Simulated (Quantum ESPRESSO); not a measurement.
## Projected density-of-states run, with input and output: TiC (part 2 of 2)

Continued. System: TiC (2 atoms in the cell). Method: Kohn-Sham DFT of a periodic cell, PBEsol, DFT+U, SSSP 1.3 efficiency PBE, no spin polarisation (Quantum ESPRESSO 7.5); cutoff 748.31 eV, 11×11×11 k-mesh, fermi-dirac of 0.05 eV. The structure derives from a Materials Project entry.

Geometry of the input (Å; fractional positions):
```
0.0000  2.1657  2.1657
2.1657  0.0000  2.1657
2.1657  2.1657  0.0000
Ti 0.0000  0.0000  0.0000
C  0.5000  0.5000  0.5000
```

Log, continued
```
   -42.0349 -18.3651 -18.1657 -18.1529   3.7045  11.9590  13.0981  13.5104
    16.2557  17.1094  18.0887  19.8081  21.1254  26.2026  28.8721  32.1808
    32.2269

          k = 0.3214 0.1928-0.1928 (   938 PWs)   bands (ev):

   -42.0153 -18.4913 -18.1774 -18.1701   4.6065  10.6712  12.3323  12.7334
    16.8658  17.6424  18.5031  21.0689  22.1532  25.0782  29.7718  30.7662
    31.0646

          k = 0.3857 0.2571-0.2571 (   944 PWs)   bands (ev):

   -42.0013 -18.5790 -18.1873 -18.1812   5.4943   9.5294  11.9596  12.2233
    17.4868  17.9785  18.8991  22.1227  22.4703  24.0810  29.5053  30.1708
    30.9462

          k =-0.2571-0.3857 0.3857 (   944 PWs)   bands (ev):

   -41.9975 -18.6024 -18.1986 -18.1759   5.8364   9.1186  11.9315  12.0133
    17.8740  17.9245  19.0117  22.2413  22.8082  23.6663  29.2166  29.9108
    31.2928

          k =-0.1928-0.3214 0.3214 (   941 PWs)   bands (ev):

   -42.0051 -18.5549 -18.2002 -18.1631   5.2409   9.8499  12.1140  12.2199
    17.5045  17.7888  18.7629  21.6230  22.8445  24.1344  29.4566  30.5316
    30.9624

          k =-0.1286-0.2571 0.2571 (   944 PWs)   bands (ev):

   -42.0217 -18.4511 -18.1911 -18.1469   4.3101  11.1313  12.5204  12.7947
    16.9136  17.3989  18.3406  20.5324  22.1409  25.3606  29.1496  31.1409
    31.9519

          k =-0.0643-0.1928 0.1928 (   936 PWs)   bands (ev):

   -42.0417 -18.3232 -18.1731 -18.1325   3.4511  12.5571  13.2102  13.5941
    16.3580  16.9658  17.9301  19.2442  20.9167  26.2716  28.5428  32.0655
    33.6783

          k =-0.0000-0.1286 0.1286 (   935 PWs)   bands (ev):

   -42.0589 -18.2147 -18.1487 -18.1244   2.8262  13.9154  14.1261  14.4572
    15.9913  16.5567  17.5409  18.1294  19.4523  25.9594  28.6127  33.1491
    34.7947

          k = 0.2571 0.0000-0.0000 (   950 PWs)   bands (ev):

   -42.0453 -18.2580 -18.1705 -18.1705   3.2430  12.3684  14.6473  14.6473
    14.9553  16.8075  18.2780  18.2780  20.1592  26.8837  28.9258  33.0422
    33.0422

          k = 0.3214 0.0643-0.0643 (   950 PWs)   bands (ev):

   -42.0297 -18.3457 -18.1913 -18.1876   3.7663  11.5846  13.6895  14.1306
    15.3647  17.1579  18.5580  18.9681  20.9612  27.3541  28.8706  31.4402
    32.6288

          k = 0.3857 0.1286-0.1286 (   944 PWs)   bands (ev):

   -42.0118 -18.4503 -18.2103 -18.2054   4.4728  10.8658  12.6657  13.3684
    15.9889  17.7324  18.7360  19.8746  21.7187  26.7110  29.2591  30.0517
    32.0108

          k = 0.4500 0.1928-0.1928 (   940 PWs)   bands (ev):

   -41.9974 -18.5308 -18.2397 -18.2084   5.2058  10.1607  12.0102  12.7249
    16.7078  18.0891  18.8743  20.8831  21.9132  25.7122  29.2537  30.0081
    31.4406

          k =-0.1928-0.4500 0.4500 (   943 PWs)   bands (ev):

   -41.9910 -18.5630 -18.2662 -18.1995   5.6755   9.6645  11.8160  12.3123
    17.4394  18.0212  18.8729  21.5691  21.9096  25.0180  28.8986  30.6378
    31.1892

          k =-0.1286-0.3857 0.3857 (   943 PWs)   bands (ev):

   -41.9948 -18.5401 -18.2785 -18.1813   5.5224   9.8170  11.9732  12.1649
    17.6153  17.9122  18.8129  20.8784  22.6568  24.9674  28.6142  30.9162
    31.4490

          k =-0.0643-0.3214 0.3214 (   936 PWs)   bands (ev):

   -42.0075 -18.4744 -18.2675 -18.1597   4.8626  10.5752  12.2855  12.3833
    17.0812  17.9404  18.7611  19.9780  22.7530  25.6703  28.1938  31.0316
    32.3620

          k = 0.0000-0.2571 0.2571 (   937 PWs)   bands (ev):

   -42.0250 -18.3934 -18.2284 -18.1415   4.0916  11.5728  12.6515  12.9738
    16.6146  17.6172  18.5256  19.2377  22.0930  26.4356  28.0494  31.2867
    33.7937

          k = 0.3857 0.0000-0.0000 (   950 PWs)   bands (ev):

   -42.0180 -18.3813 -18.2176 -18.2176   4.0466  11.1416  14.3005  14.4561
    14.4561  17.0821  18.8544  18.8544  21.0365  27.9961  29.1584  30.4414
    32.9704

          k = 0.4500 0.0643-0.0643 (   939 PWs)   bands (ev):

   -42.0034 -18.4490 -18.2446 -18.2365   4.4764  10.8422  13.3278  14.0947
    15.1035  17.5616  18.8895  19.0903  21.3483  27.8586  28.9200  29.5667
    33.0757

          k = 0.5143 0.1286-0.1286 (   949 PWs)   bands (ev):

   -41.9907 -18.5014 -18.2863 -18.2420   4.9602  10.6930  12.3843  13.4370
    15.8468  18.1613  18.8473  19.6064  21.3760  27.2936  28.5696  29.4841
    32.9867

          k =-0.1286-0.5143 0.5143 (   947 PWs)   bands (ev):

   -41.9839 -18.5147 -18.3371 -18.2323   5.3749  10.5403  11.7593  12.8482
    16.6642  18.1840  18.8243  20.6412  20.9605  26.6092  28.7362  29.6410
    32.9214

          k =-0.0643-0.4500 0.4500 (   951 PWs)   bands (ev):

   -41.9850 -18.4928 -18.3732 -18.2105   5.5551  10.2784  11.6734  12.4437
    17.5015  17.8488  18.8983  20.2988  21.7816  26.2105  28.2980  30.3011
    32.9910

          k =-0.0000-0.3857 0.3857 (   945 PWs)   bands (ev):

   -41.9938 -18.4785 -18.3467 -18.1834   5.3583  10.2443  11.9447  12.2557
    17.4260  18.0804  19.0076  19.7441  22.5993  26.0332  27.8006  30.8311
    32.9452

          k = 0.5143 0.0000-0.0000 (   950 PWs)   bands (ev):

   -41.9928 -18.4888 -18.2610 -18.2610   4.5928  10.8597  13.7679  14.5382
    14.5382  17.3464  18.8638  18.8638  21.1728  27.1429  29.3171  29.7483
    33.9632

          k = 0.5785 0.0643-0.0643 (   953 PWs)   bands (ev):

   -41.9834 -18.5217 -18.2905 -18.2711   4.7992  10.9899  13.0750  14.2320
    15.0723  17.8943  18.7570  18.7996  20.9772  26.8806  29.1132  29.6234
    34.4477

          k =-0.0643-0.5785 0.5785 (   948 PWs)   bands (ev):

   -41.9782 -18.5160 -18.3454 -18.2638   5.0708  11.1817  12.1351  13.5636
    15.8105  18.3686  18.7562  19.2964  20.6163  27.2294  28.7910  29.3067
    34.6164

          k =-0.0000-0.5143 0.5143 (   941 PWs)   bands (ev):

   -41.9789 -18.4689 -18.4128 -18.2412   5.3576  11.1160  11.4292  12.9256
    16.6545  18.1437  18.8990  20.2529  20.5571  27.1483  28.6187  29.3790
    34.3476

          k = 0.6428-0.0000 0.0000 (   950 PWs)   bands (ev):

   -41.9779 -18.5503 -18.2868 -18.2868   4.7564  11.1722  13.4759  14.7014
    14.7014  17.5095  18.6398  18.6398  20.7168  26.3343  29.3970  29.8388
    35.3323

          k =-0.0000-0.6428 0.6428 (   958 PWs)   bands (ev):

   -41.9759 -18.5476 -18.3080 -18.2840   4.8500  11.2635  12.9723  14.3231
    15.0980  18.0862  18.5450  18.6394  20.5742  26.5660  29.2351  29.6656
    35.4621

          k = 0.2571 0.1286 0.0000 (   940 PWs)   bands (ev):

   -42.0398 -18.3106 -18.1862 -18.1473   3.4757  12.2232  13.7059  13.7572
    15.9068  17.0798  18.2949  18.7305  20.8382  26.7732  28.5543  31.9340
    33.7671

          k = 0.3214 0.1928-0.0643 (   943 PWs)   bands (ev):

   -42.0214 -18.4132 -18.2184 -18.1596   4.1935  11.2754  12.7782  13.1117
    16.3618  17.5710  18.5554  19.6139  21.8867  26.4734  28.6024  30.9065
    32.7452

          k = 0.3857 0.2571-0.1286 (   942 PWs)   bands (ev):

   -42.0044 -18.5103 -18.2373 -18.1771   5.0092  10.3081  12.1540  12.5548
    16.9426  17.9280  18.7821  20.6432  22.4172  25.4229  29.0546  30.3792
    31.6462

          k =-0.2571-0.3857 0.5143 (   947 PWs)   bands (ev):

   -41.9943 -18.5682 -18.2445 -18.1906   5.6455   9.5785  11.8948  12.2182
    17.5350  17.9838  18.8855  21.5404  22.3100  24.7131  29.0072  30.6264
    31.0301

          k = 0.3857 0.1286-0.0000 (   939 PWs)   bands (ev):

   -42.0146 -18.4111 -18.2355 -18.1972   4.2616  11.0447  13.2726  13.5790
    15.6478  17.5599  18.8489  19.1166  21.4866  27.7255  28.6591  29.9969
    33.3661

          k = 0.4500 0.1928-0.0643 (   945 PWs)   bands (ev):

   -41.9993 -18.4778 -18.2730 -18.2132   4.8513  10.6380  12.4753  13.0414
    16.2338  18.0532  18.8735  19.6181  21.8011  27.1511  28.8526  29.2368
    32.9038

          k =-0.1928-0.4500 0.5785 (   937 PWs)   bands (ev):

   -41.9887 -18.5200 -18.3033 -18.2237   5.3693  10.3040  11.9042  12.6265
    16.8969  18.1450  18.8234  20.4911  21.5702  26.3437  28.8635  29.7160
    32.3555

          k =-0.1286-0.3857 0.5143 (   954 PWs)   bands (ev):

   -41.9861 -18.5250 -18.3252 -18.2173   5.5905  10.1026  11.7677  12.3727
    17.5746  17.8203  18.7964  20.8611  21.5445  25.9599  28.6571  30.3334
    32.1308

          k =-0.0643-0.3214 0.4500 (   943 PWs)   bands (ev):

   -41.9924 -18.4981 -18.3234 -18.1975   5.3619  10.2396  11.9782  12.3326
    17.2889  18.0807  18.8666  20.0619  22.2442  26.1522  28.2535  30.3248
    32.6304

          k = 0.0000-0.2571 0.3857 (   940 PWs)   bands (ev):

   -42.0056 -18.4577 -18.2837 -18.1749   4.8101  10.6810  12.4590  12.4991
    16.7772  18.0624  18.8902  19.5036  22.3932  26.6101  27.9669  30.3961
    33.2335

          k = 0.5143 0.1286 0.0000 (   946 PWs)   bands (ev):

   -41.9915 -18.4901 -18.2809 -18.2518   4.7791  10.8122  12.9620  13.6420
    15.5557  17.9566  18.8654  19.0090  21.3135  27.5940  28.9014  29.1141
    33.9332

          k =-0.1286-0.5143 0.6428 (   946 PWs)   bands (ev):

   -41.9826 -18.5046 -18.3268 -18.2617   5.1045  10.9241  12.2435  13.1176
    16.2261  18.3202  18.7618  19.3567  20.9993  27.6248  28.6104  29.0904
    33.8224

          k =-0.0643-0.4500 0.5785 (   945 PWs)   bands (ev):

   -41.9795 -18.4806 -18.3866 -18.2514   5.3772  10.9639  11.6191  12.7160
    16.9181  18.1155  18.7907  20.3458  20.4783  27.3095  28.6440  29.4566
    33.5294

          k = 0.0000-0.3857 0.5143 (   942 PWs)   bands (ev):

   -41.9832 -18.4605 -18.4046 -18.2262   5.4952  10.5427  11.6757  12.4284
    17.6402  17.7197  18.9394  19.9292  21.4772  26.9152  28.1575  30.1125
    33.3176

          k =-0.0643-0.5785 0.7071 (   958 PWs)   bands (ev):

   -41.9778 -18.5319 -18.3079 -18.2873   4.9174  11.1903  12.8012  13.7134
    15.6135  18.2865  18.6416  18.6652  20.6736  26.9667  29.0693  29.4575
    34.8502

          k =-0.0000-0.5143 0.6428 (   948 PWs)   bands (ev):

   -41.9763 -18.5071 -18.3539 -18.2796   5.1239  11.3411  12.0880  13.1348
    16.2529  18.3991  18.6884  19.2322  20.4203  27.6123  28.8498  29.0882
    34.4432

          k =-0.1928-0.4500 0.7071 (   943 PWs)   bands (ev):

   -41.9879 -18.4851 -18.3345 -18.2341   5.2108  10.6358  12.1703  12.5738
    16.8307  18.2370  18.8865  19.4593  21.5693  27.5947  28.2741  29.2105
    33.5113

          k =-0.1286-0.3857 0.6428 (   943 PWs)   bands (ev):

   -41.9811 -18.4782 -18.3751 -18.2537   5.4289  10.7681  11.7781  12.4154
    17.4141  17.9261  18.7532  20.0516  20.9153  27.3745  28.5326  29.6992
    32.9490

          k =-0.0643-0.4500 0.7071 (   951 PWs)   bands (ev):

   -41.9774 -18.4823 -18.3647 -18.2871   5.2548  11.2561  12.0457  12.4916
    16.9398  18.2833  18.6485  19.4214  20.4958  28.5029  28.5523  28.7926
    33.5175

          k = 0.0000-0.3857 0.6428 (   943 PWs)   bands (ev):

   -41.9769 -18.4390 -18.4168 -18.2837   5.3776  11.4400  11.5712  12.3078
    17.4982  17.9484  18.6674  20.0284  20.0985  28.2036  28.5188  29.5186
    32.8798

     the Fermi energy is    14.9757 ev

!    total energy              =    -137.19865009 Ry
     estimated scf accuracy    <          2.8E-10 Ry
     smearing contrib. (-TS)   =      -0.00019438 Ry
     internal energy E=F+TS    =    -137.19845571 Ry

     The total energy is F=E-TS. E is the sum of the following terms:
     one-electron contribution =     -29.15876516 Ry
     hartree contribution      =      22.56856200 Ry
     xc contribution           =     -22.41448836 Ry
     ewald contribution        =    -102.40301018 Ry
     Hubbard energy            =       0.12796458 Ry
     one-center paw contrib.   =      -5.91871858 Ry

     convergence has been achieved in  11 iterations

     negative rho (up, down):  7.241E-04 0.000E+00

     Forces acting on atoms (cartesian axes, Ry/au):

     atom    1 type  1   force =    -0.00000000   -0.00000000    0.00000000
     atom    2 type  2   force =     0.00000000    0.00000000   -0.00000000

     Total force =     0.000000     Total SCF correction =     0.000000

     Computing stress (Cartesian axis) and pressure

     negative rho (up, down):  7.241E-04 0.000E+00
          total   stress  (Ry/bohr**3)                   (kbar)     P=      -30.56
  -0.00020774  -0.00000000  -0.00000000          -30.56       -0.00       -0.00
  -0.00000000  -0.00020774   0.00000000           -0.00      -30.56        0.00
  -0.00000000  -0.00000000  -0.00020774           -0.00       -0.00      -30.56

=------------------------------------------------------------------------------=
   JOB DONE.
=------------------------------------------------------------------------------=
```

File pp_density.out
```
This program is part of the open-source Quantum ESPRESSO suite
     for quantum simulation of materials; please cite
         "P. Giannozzi et al., J. Phys.:Condens. Matter 21 395502 (2009);
         "P. Giannozzi et al., J. Phys.:Condens. Matter 29 465901 (2017);
         "P. Giannozzi et al., J. Chem. Phys. 152 154105 (2020);
          URL
     in publications or presentations arising from this work. More details at

     ./tmp/pwscf.save/
     file C.pbe-n-kjpaw_psl.1.0.0.UPF: wavefunction(s)  2S 2P renormalized

     IMPORTANT: XC functional enforced from input :
     Exchange-correlation= PBESOL
                           (   1   4  10   8   0   0   0)
     Any further DFT definition will be discarded
     Please, verify this is what you really want

     G-vector sticks info
     --------------------
     sticks:   dense  smooth     PW     G-vecs:    dense   smooth      PW
     Sum        1027     511    163                21331     7631    1411

     Using Slab Decomposition

     Check: negative core charge=   -0.000005

     negative rho (up, down):  7.241E-04 0.000E+00

     Calling punch_plot, plot_num =   0
     Writing data to file  density.dat
     Reading data from file  density.dat

     Writing data to be plotted to file density.cube
     Plot Type: 3D                     Output format: Gaussian cube

=------------------------------------------------------------------------------=
   JOB DONE.
=------------------------------------------------------------------------------=
```

File projwfc.out
```
This program is part of the open-source Quantum ESPRESSO suite
     for quantum simulation of materials; please cite
         "P. Giannozzi et al., J. Phys.:Condens. Matter 21 395502 (2009);
         "P. Giannozzi et al., J. Phys.:Condens. Matter 29 465901 (2017);
         "P. Giannozzi et al., J. Chem. Phys. 152 154105 (2020);
          URL
     in publications or presentations arising from this work. More details at

     ./tmp/pwscf.save/
     file C.pbe-n-kjpaw_psl.1.0.0.UPF: wavefunction(s)  2S 2P renormalized

     IMPORTANT: XC functional enforced from input :
     Exchange-correlation= PBESOL
                           (   1   4  10   8   0   0   0)
     Any further DFT definition will be discarded
     Please, verify this is what you really want

     G-vector sticks info
     --------------------
     sticks:   dense  smooth     PW     G-vecs:    dense   smooth      PW
     Sum        1027     511    163                21331     7631    1411

     Using Slab Decomposition

     Check: negative core charge=   -0.000005

     negative rho (up, down):  7.241E-04 0.000E+00

     Optimized tetrahedron method (read from file)
     [opt_tetra]  Optimized tetrahedron method is used.

     Calling projwave ....

  Problem Sizes
  natomwfc =           14
  nbnd     =           17
  nkstot   =          165
  npwx     =          958
  nkb      =           26

     Atomic states used for projection
     (read from pseudopotential files):

     state #   1: atom   1 (Ti ), wfc  1 (l=0 m= 1)
     state #   2: atom   1 (Ti ), wfc  2 (l=1 m= 1)
     state #   3: atom   1 (Ti ), wfc  2 (l=1 m= 2)
     state #   4: atom   1 (Ti ), wfc  2 (l=1 m= 3)
     state #   5: atom   1 (Ti ), wfc  3 (l=0 m= 1)
     state #   6: atom   1 (Ti ), wfc  4 (l=2 m= 1)
     state #   7: atom   1 (Ti ), wfc  4 (l=2 m= 2)
     state #   8: atom   1 (Ti ), wfc  4 (l=2 m= 3)
     state #   9: atom   1 (Ti ), wfc  4 (l=2 m= 4)
     state #  10: atom   1 (Ti ), wfc  4 (l=2 m= 5)
     state #  11: atom   2 (C  ), wfc  1 (l=0 m= 1)
     state #  12: atom   2 (C  ), wfc  2 (l=1 m= 1)
     state #  13: atom   2 (C  ), wfc  2 (l=1 m= 2)
     state #  14: atom   2 (C  ), wfc  2 (l=1 m= 3)

[... projections at each k point ...]
Lowdin Charges:

     Atom #   1: total charge =  10.7655, s =  2.4387,
     Atom #   1: total charge =  10.7655, p =  5.9830, pz=  1.9943, px=  1.9943, py=  1.9943,
     Atom #   1: total charge =  10.7655, d =  2.3438, dz2=  0.6489, dxz=  0.3487, dyz=  0.3487, dx2-y2=  0.6489, dxy=  0.3487,
     Atom #   2: total charge =   5.1352, s =  1.5066,
     Atom #   2: total charge =   5.1352, p =  3.6286, pz=  1.2095, px=  1.2095, py=  1.2095,
     Atom #   2: total charge =   5.1352, d =  0.0000, dz2=  0.0000, dxz=  0.0000, dyz=  0.0000, dx2-y2=  0.0000, dxy=  0.0000,
     Spilling Parameter:   0.0062

=------------------------------------------------------------------------------=
   JOB DONE.
=------------------------------------------------------------------------------=
```

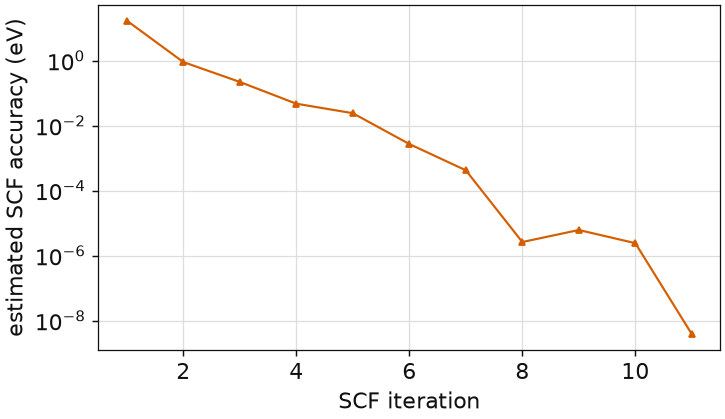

Figure 1. Convergence of the self-consistent field: estimated SCF accuracy against the iteration. The field takes 11 iterations in all.

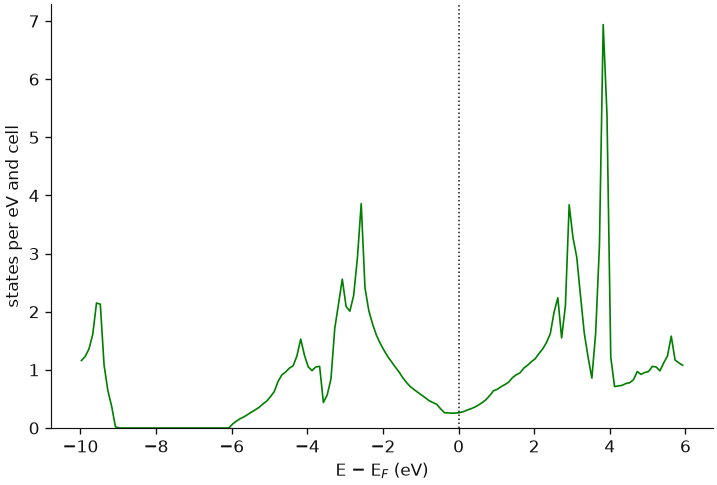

Figure 2. Density of states from the levels on the mesh of the run, whose fine structure reflects that mesh, with energies from the Fermi level of the run. At the top of the window the curve may fall because the computed bands end.

Summary

- outcome: converged
- space group (tolerance 0.01 Å): Fm-3m (225)
- electrons treated: 16
- free energy: −1866.6827 eV
- Fermi energy: 14.976 eV
- gap on the k-point mesh: none (metallic)
- pressure: −3.06 GPa
- largest force (length of the vector): under 0.001 eV/Å
- wall time: 44 s
- peak memory: 0.13 GiB

Remarks

Further notes kept with the run: potentials made for another functional. Notes on the run: negative rho. Points of doubt noted for this run: potentials made for another functional.
